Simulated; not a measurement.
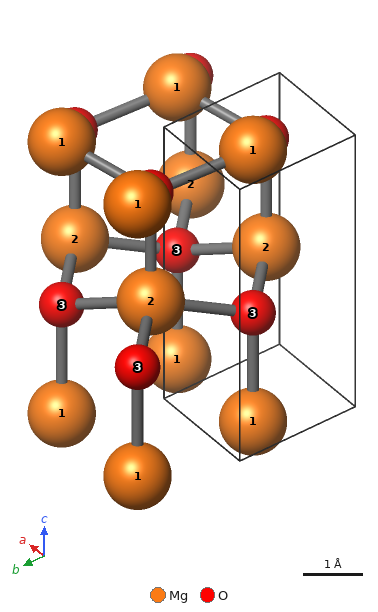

The starting point is a symmetric starting cell of MgO. The picture is a ball-and-stick view of the cell of the calculation, repeated 2 × 2 × 1 with one cell outlined, seen from a free direction.

Level of theory: DFT PBEsol, scalar-relativistic, plane waves, PAW. Set-up: plane-wave cutoff 420 eV; k-point mesh 9 × 9 × 6; occupations gaussian; smearing width 0.02 eV; no spin polarisation.

Now this is done to it. The cell is strained by +7.7 % along c and +1.7 % across it (volume +11.3 %) and atoms are displaced by 0.06 Å relative to the cell. No relaxation follows. The starting cell wasn't computed here and needn't be at equilibrium, so pressure and forces aren't due to the change alone.

What is the effect?

Answer. Near-neighbour distances before and after: Mg–O 1.973 → 2.052 Å, Mg–O 1.995 → 2.018 Å. The space group stays P6_3mc (No. 186). The pressure is −9.4 GPa (not all of it need come from the change, since the unchanged cell can be under pressure at this level too). The principal stresses (compression positive) are −9.1 GPa along c and −9.6 GPa across it. The largest forces, 0.24 eV/Å, act on Mg and O. The forces point straight back along the displacements (cosine −1.00).

The changed structure in the same view:

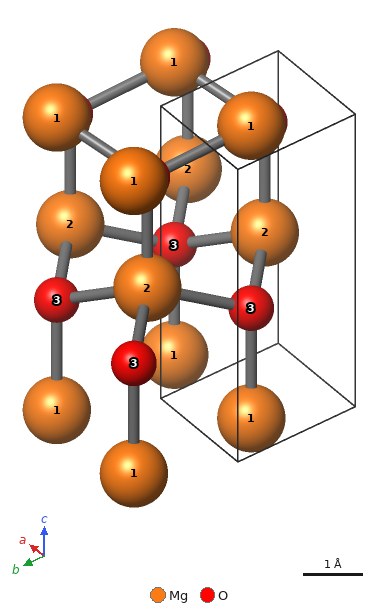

Timing: the PBEsol single point behind this (4 atoms in its input) took 4.3 s of wall time on one thread (processor not recorded). The command was `dft run input.yaml --threads 1 --pin off --max-ram 1331MiB --backend cpu --events-out ev --progress --plain --runs-dir out`. The program was a development build.
